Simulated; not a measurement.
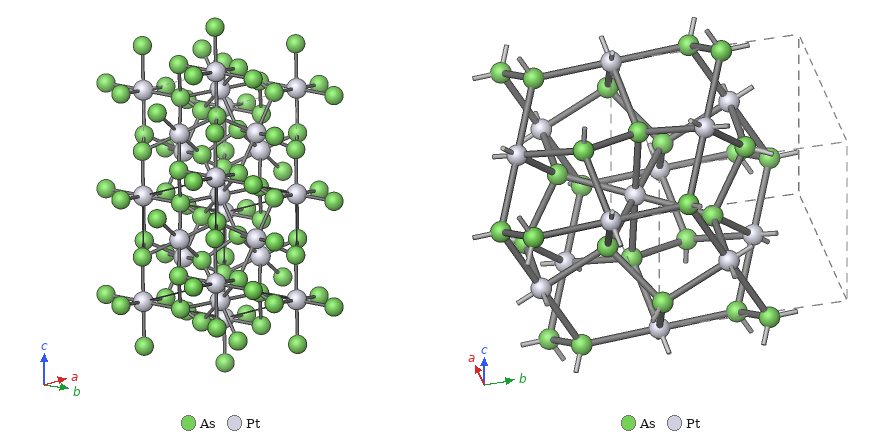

Left: the structure. Right: its underlying net. Nodes are coloured by element. Short stubs are edges that leave the cut-out.

System As₂Pt (space group Pa-3, No. 205); source of the atomic positions: coordinates from a relaxation with DFT PBEsol, scalar-relativistic, plane waves, PAW.

Bonds are taken as As–As below 2.7 Å and As–Pt below 2.8 Å; no other contact counts. Simplification: prune 0- and 1-connected atoms, fold 2-connected ones into links.

The result is a binodal (4,6)-connected, three-periodic net: As is a 4-connected node; Pt is a 6-connected node, in the ratio 2:1. It is a single net, without interpenetration.

```tsv
node	links	point symbol	coordination sequence
As	4	5^6	4 18 37 70 105 169
Pt	6	5^12.8^3	6 18 44 68 120 152
```

The PBEsol elastic-constant run behind this (12 atoms in its input) took 7.4 min on 4 threads of Intel Xeon Platinum 8375C (Ice Lake), with a peak memory of 1.9 GiB. The host was shared, so the time is rough. The program was a development build.
